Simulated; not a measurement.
Ag$_{3}$AuS$_{2}$

```cif
data_structure
_symmetry_space_group_name_H-M 'P 1'
_symmetry_Int_Tables_number 1
_cell_length_a 7.9213
_cell_length_b 7.9213
_cell_length_c 8.4381
_cell_angle_alpha 90.000
_cell_angle_beta 90.000
_cell_angle_gamma 120.000
_cell_volume 458.52
loop_
_atom_site_label
_atom_site_type_symbol
_atom_site_fract_x
_atom_site_fract_y
_atom_site_fract_z
_atom_site_occupancy
Ag1 Ag 0.83333 0.16667 0.16667 1
Ag2 Ag 0.50000 0.50000 0.50000 1
Ag3 Ag 0.16667 0.83333 0.83333 1
Ag4 Ag 0.83333 0.66667 0.16667 1
Ag5 Ag 0.50000 0.00000 0.50000 1
Ag6 Ag 0.16667 0.33333 0.83333 1
Ag7 Ag 0.33333 0.16667 0.16667 1
Ag8 Ag 0.00000 0.50000 0.50000 1
Ag9 Ag 0.66667 0.83333 0.83333 1
S1 S 0.66667 0.33333 0.10382 1
S2 S 0.33333 0.66667 0.43716 1
S3 S 0.00000 0.00000 0.77049 1
S4 S 0.00000 0.00000 0.22951 1
S5 S 0.66667 0.33333 0.56284 1
S6 S 0.33333 0.66667 0.89618 1
Au1 Au 0.33333 0.66667 0.16667 1
Au2 Au 0.00000 0.00000 0.50000 1
Au3 Au 0.66667 0.33333 0.83333 1
```

Space group R-3m; a cell that goes back to a database of computed crystals (as listed there, or changed since), not necessarily the ambient phase; started from the database structure prototype, which need not be the ambient phase; computed pressure about −4 GPa in this cell.

Method: DFT, LDA, plane waves, PAW.

> Predict the valence pseudo-density and electron localisation function between the atoms.

Au–S (2.28 Å): the density is about 0.79 e/Å³ at the midpoint; the ELF peaks at about 0.85 in the valence shell of S, 0.7 Å from its nucleus, and is about 0.40 at the midpoint.

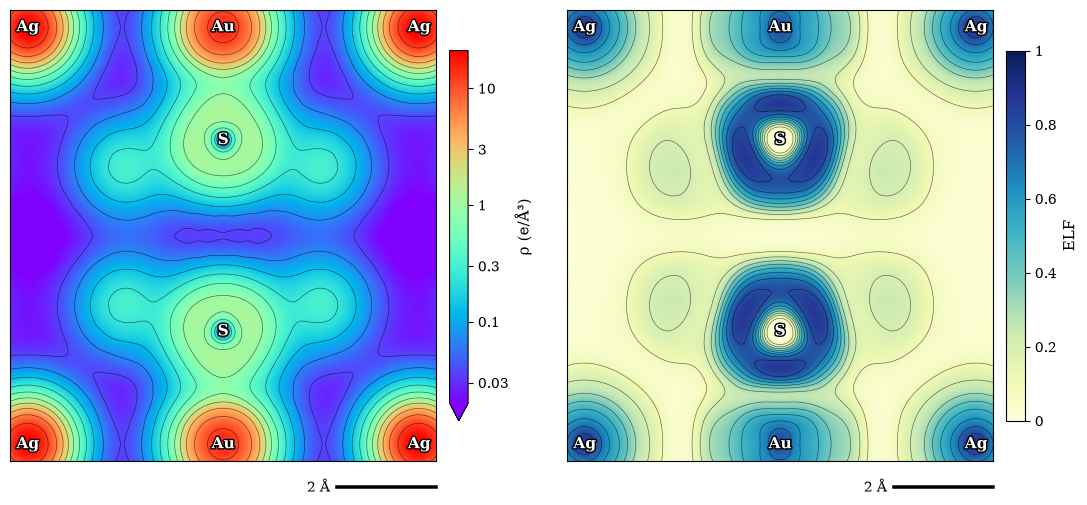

Computed valence pseudo-density and electron localisation function on the (100) plane of the conventional cell, in this order. 

Core electrons are frozen (PAW), and the valence fields are smoothed inside the atomic spheres.

The LDA single point behind this (6 atoms in its input) took 5.5 s of wall time on 4 threads of Arm Neoverse V1, with a peak memory of 0.56 GiB. The command was `dft run input.yaml --threads 4 --pin off --max-ram 5529MiB --backend cpu --events-out ev --progress --plain --runs-dir out`. The host was shared, so the time is rough. The program was a development build.
